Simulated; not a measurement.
Consider this structure.

```
CELL_PARAMETERS angstrom
4.37973 0.00000 0.00000
0.00000 4.37973 0.00000
0.00000 0.00000 4.37973
ATOMIC_POSITIONS crystal
Si 0.00000 0.00000 0.00000
C 0.25000 0.75000 0.25000
Si 0.00000 0.50000 0.50000
C 0.25000 0.25000 0.75000
Si 0.50000 0.00000 0.50000
C 0.75000 0.75000 0.75000
Si 0.50000 0.50000 0.00000
C 0.75000 0.25000 0.25000
```

**Interpret the file: composition, symmetry and coordination.**

Composition: SiC. It is face-centred cubic, space group F-43m (No. 216). The prototype is zinc blende (sphalerite type). The cell comprises 4 formula units: 4 Si, 4 C. Si is coordinated by four C in a tetrahedral arrangement at 1.90 Å. C is linked to four Si in a tetrahedral arrangement at 1.90 Å. The bonds build a three-dimensional framework.

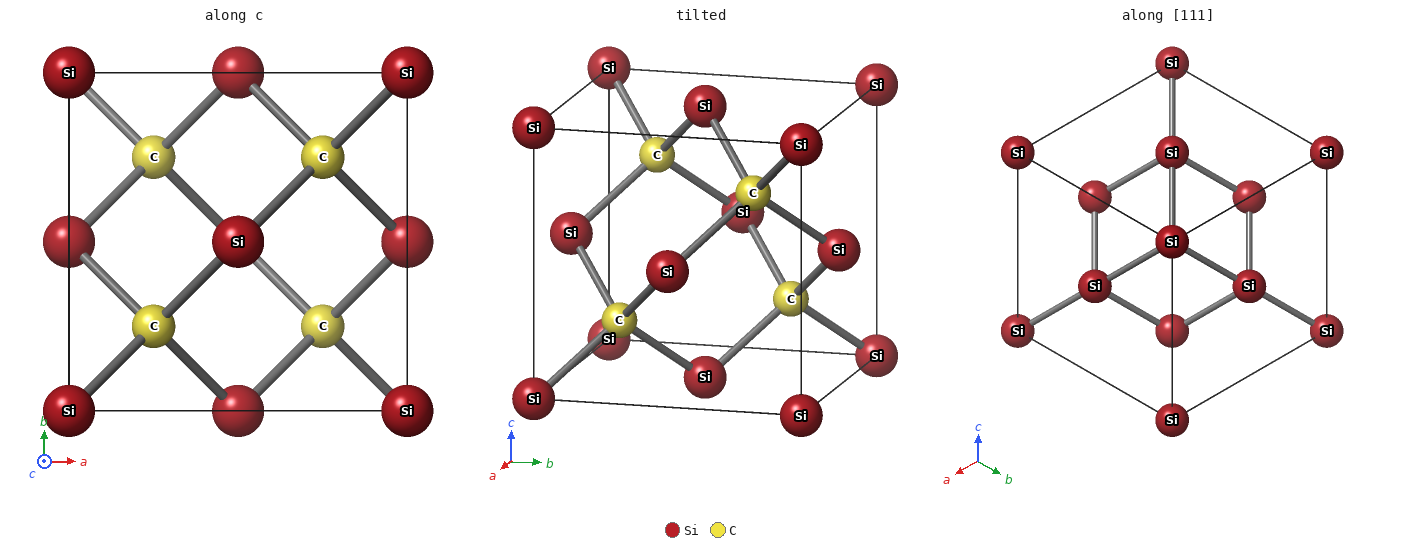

Drawn in the ball-and-stick manner and seen along the c axis, slightly off an axis and along [111]. The frame is the conventional unit cell; atoms at its boundary are shown with their periodic copies.

The cell started as a structure as deposited in the Crystallography Open Database. Earlier steps of the study may have refined or changed the cell and positions. A calculation with the program used it as input.

Cost: the PBE single point behind this (4 atoms in its input) took 2.8 s (wall time) on one thread of Intel Xeon Platinum 8259CL (Skylake/Cascade Lake), with a peak memory of 0.38 GiB. The command was `dft run input.yaml --threads 1 --pin off --max-ram 2560MiB --backend cpu --events-out ev --progress --plain --runs-dir out`. The host was shared with other jobs. The program was a development build.
